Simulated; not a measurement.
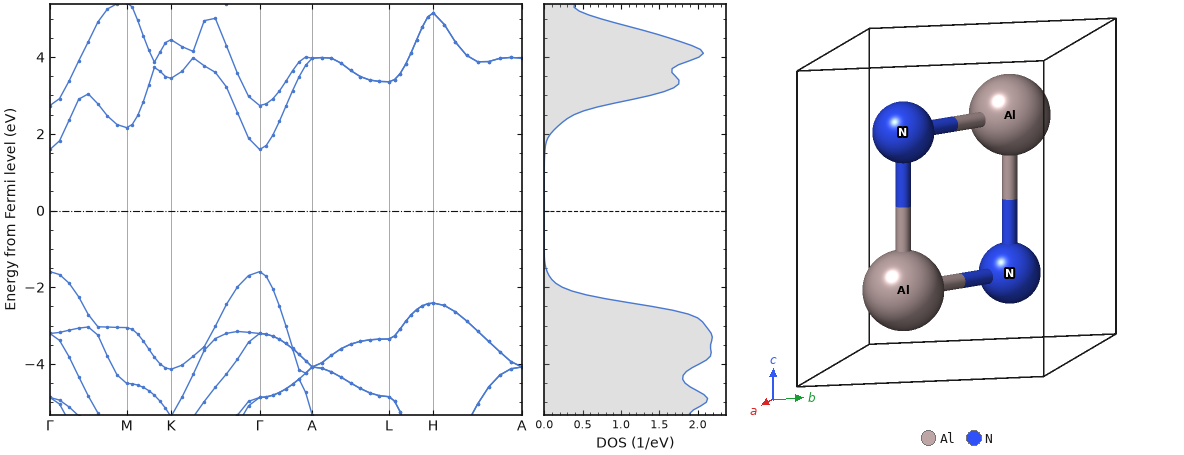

Write a caption that states what the plot shows.

Band structure and density of states of AlN, space group P6_3/mmc, 4 atoms in the cell (a = 3.312 Å, c = 4.188 Å (hexagonal axes)), beside the structure. PBEsol, all-electron LAPW, no spin polarisation, no spin-orbit coupling, 9×9×7 k mesh. Energies are counted from the Fermi level. The path runs straight from each named point to the next. The DOS curve is built from the levels of the k mesh with Gaussians 0.55 eV wide, which also blur the band edges; ripples of that width can come from the mesh.

The material is gapped. The gap along this path is 3.19 eV and direct: both edges lie at Γ. The top valence level at Γ is a single band, not degenerate (spin aside). The top valence band spans 2.5 eV and the lowest conduction band 3.6 eV. The direct gaps are 5.21 eV at M, 8.05 eV at A and 7.57 eV at H.

LDA, GGA and most meta-GGA functionals understate gaps. The cell is at −3 GPa in this functional. The usual form of AlN is wurtzite.

Time and hardware: the PBEsol band structure behind this (4 atoms in its input) took 6.7 s on 2 threads of Intel Xeon Platinum 8488C (Sapphire Rapids), with a peak memory of 0.41 GiB. The host was shared with other jobs. The program was a development build.
